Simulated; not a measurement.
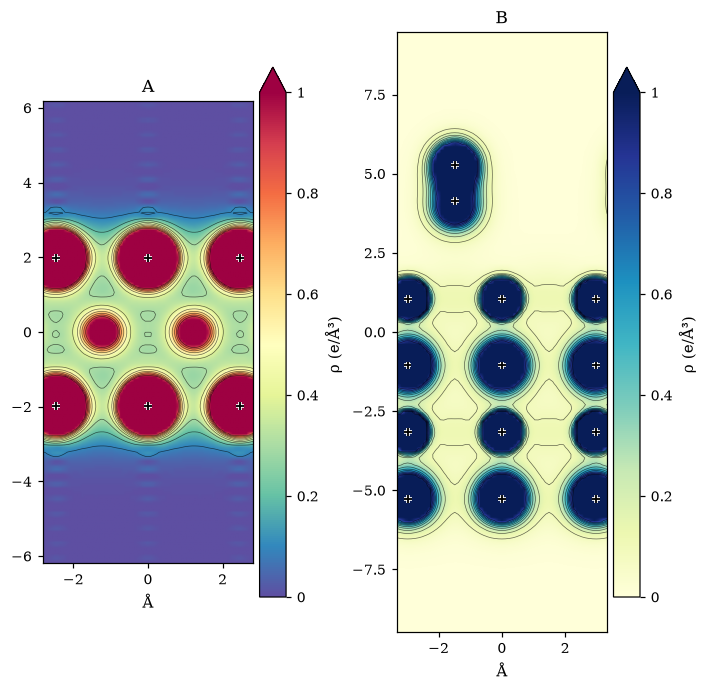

The valence charge density (pseudo) of 2 systems, each on a plane through atoms (crosses mark nuclei in the plane).

These are results of DFT PBE+D3(BJ), scalar-relativistic, plane waves, PAW, not measurements.

System 1: Mg₁₆CO₁₇ (slab), the (100) plane of the calculation cell, a cut from vacuum to vacuum. Relaxed with some atoms or directions held in place (force components of up to 0.5 eV/Å remain).

System 2: Co (slab), the (11̄0) plane of the calculation cell, a cut from vacuum to vacuum. Spin-polarised.

```cif
data_structure
_symmetry_space_group_name_H-M 'P 1'
_symmetry_Int_Tables_number 1
_cell_length_a 4.9378
_cell_length_b 4.9378
_cell_length_c 20.9922
_cell_angle_alpha 90.000
_cell_angle_beta 90.000
_cell_angle_gamma 120.000
_cell_volume 443.25
loop_
_atom_site_label
_atom_site_type_symbol
_atom_site_fract_x
_atom_site_fract_y
_atom_site_fract_z
_atom_site_occupancy
Co1 Co 0.16667 0.33333 0.40491 1
Co2 Co 0.16667 0.83333 0.40491 1
Co3 Co 0.66667 0.33333 0.40491 1
Co4 Co 0.66667 0.83333 0.40491 1
Co5 Co 0.33333 0.16667 0.49949 1
Co6 Co 0.33333 0.66667 0.49949 1
Co7 Co 0.83333 0.16667 0.49949 1
Co8 Co 0.83333 0.66667 0.49949 1
Co9 Co 0.16667 0.33333 0.59406 1
Co10 Co 0.16667 0.83333 0.59406 1
Co11 Co 0.66667 0.33333 0.59406 1
Co12 Co 0.66667 0.83333 0.59406 1
```

### Match each panel to its system.

Panel A is system 2, Co: the plane holds Co. Co–Co (2.47 Å): the density is about 0.35 e/Å³ at the midpoint. Panel B is system 1, Mg₁₆CO₁₇: the plane holds O, Mg and C. C–O (1.14 Å): the density is about 4.1 e/Å³ at the midpoint.

Timing: of two timed runs behind this (PBE+D3(BJ) relaxation; inputs of 12 to 34 atoms), the shorter took 3.1 min of wall time and the longer 13 min, on 4 threads of Arm Neoverse N1 or Intel Xeon at 2.5 GHz (Skylake/Cascade Lake). Launch command: `dft run input.yaml --threads 4 --pin off --max-ram 10240MiB --backend cpu --events-out ev --progress --plain --runs-dir out`. The hosts were shared, and the program was a development build.
